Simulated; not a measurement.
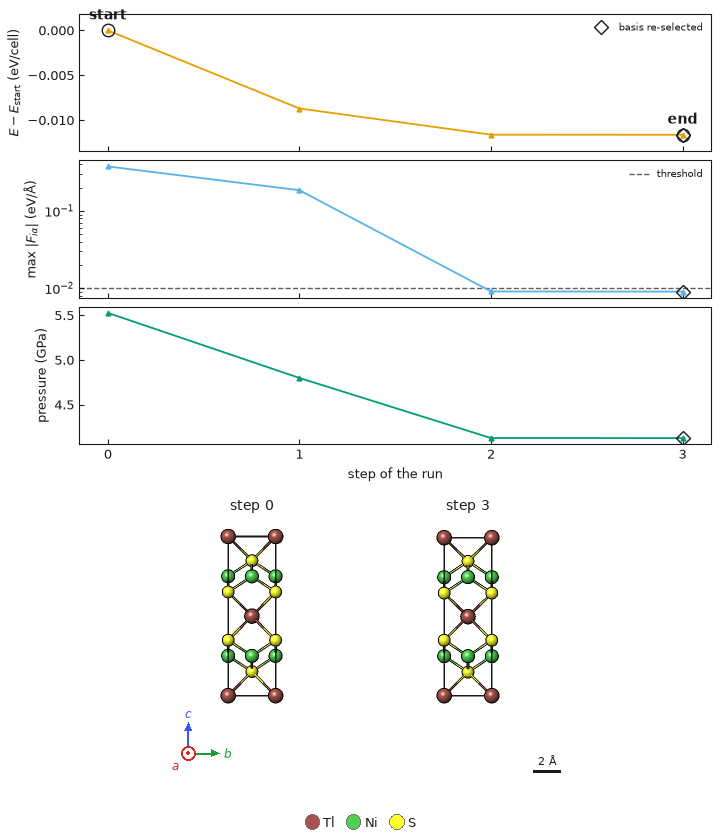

First and last geometry of a relaxation of a crystal of TlNi2S2 (set up in I4/mmm), with the history of the run. A ball-and-stick model of the conventional cell (2 times the calculation's cell), seen along the a axis. Lengths and directions refer to the drawn axes.

Case: volume × 0.94, shape and atoms relaxed.

Computed with DFT PBEsol, scalar-relativistic, plane waves, PAW.

The input:
```yaml
crystal:
  lattice:
    - [-1.8240693489, 1.8240693489, 6.1203286383]
    - [1.8240693489, -1.8240693489, 6.1203286383]
    - [1.8240693489, 1.8240693489, -6.1203286383]
  atoms:
    - { symbol: Tl, position: [0.0, 0.0, 0.0] }
    - { symbol: Ni, position: [0.75, 0.25, 0.5] }
    - { symbol: Ni, position: [0.25, 0.75, 0.5] }
    - { symbol: S, position: [0.3484946602, 0.3484946602, 0.0] }
    - { symbol: S, position: [0.6515053398, 0.6515053398, 0.0] }
basis:
  ecutwfc: 420
kpoints:
  mp_grid: { grid: [14, 14, 14] }
hamiltonian:
  xc: pbesol
scf:
  occupations: { method: gaussian, width: 0.1 }
output:
  forces: true
  stress: true
  eigenvalues: true
relax:
  adjacent_minimum: "off"
  f_tol: 0.01
  max_steps: 30
  cell: { stress_tol: 0.1, fix: [volume] }
```

Run as
```bash
dft run input.yaml --threads 2 --pin off --max-ram 5120MiB --backend cpu --events-out ev --progress --plain --runs-dir out
```

Q: What do the curves and the structures tell?

A: It converged. The energy falls by 11.6 meV per cell of the calculation in 2 accepted moves (3 points after the start). The largest force component goes from 0.38 to 0.009 eV/Å. The pressure goes from 5.53 to 4.13 GPa. The SCF was repeated once at an unchanged geometry on a basis and grid sized afresh for the cell, which shifted the energy by less than 0.05 meV per cell of the calculation at most. The largest moves relative to the cell, 0.028 Å, are those of S4 and S5. S5 goes along −c. Ni and Tl stay in place. The drawn cell changes at constant volume: a = b 3.648 → 3.662 Å (+0.4 %), c 12.241 → 12.151 Å (−0.7 %). Some distances before and after: Tl1–S4 3.177 → 3.161 Å, Ni2–S4 2.187 → 2.203 Å. The space group stays I4/mmm (No. 139).

Limits of the set-up: an element that often carries a moment was run without spin polarisation.

Cost: the PBEsol fixed-volume relaxation behind this (5 atoms in its input) took 37 s on 2 threads of Intel Xeon 6975P-C (Granite Rapids), with a peak memory of 0.83 GiB. The host was shared, so the time is rough. The program was a development build.
